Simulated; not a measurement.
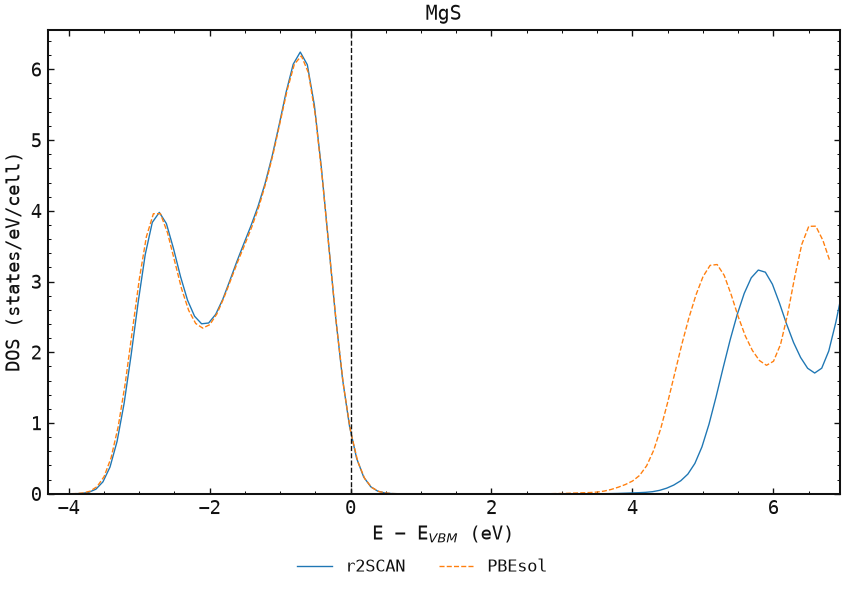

Total densities of states of wurtzite MgS, space group P6_3mc, 4 atoms in the cell (a = 4.035 Å, c = 6.432 Å (hexagonal axes)), by two methods on the same cell. The DOS curves are built from the levels of the k mesh with Gaussians 0.55 eV wide, which also blur the band edges; ripples of that width can come from the mesh. Each is counted from its own valence-band top.

**What changes from one method to the other?**

r2SCAN gives a gap of 4.12 eV and PBEsol gives a gap of 3.35 eV.

Settings. r2SCAN: all-electron LAPW, no spin polarisation, no spin-orbit coupling, 8×8×4 k mesh, Fermi-Dirac smearing of 0.05 eV. PBEsol: all-electron LAPW, non-relativistic, no spin polarisation, no spin-orbit coupling, 8×8×4 k mesh, Fermi-Dirac smearing of 0.05 eV.

Gaps are the smallest over all k points computed. LDA, GGA and most meta-GGA functionals understate gaps. The usual form of MgS is rocksalt.

Wall times with 4 atoms in the input: PBEsol band structure, 13 s on 2 threads of Arm Neoverse V2; r2SCAN band structure, 16 s on 2 threads of Arm Neoverse V1. Each time covers all that its run computed. The hosts were shared with other jobs. The program was a development build.
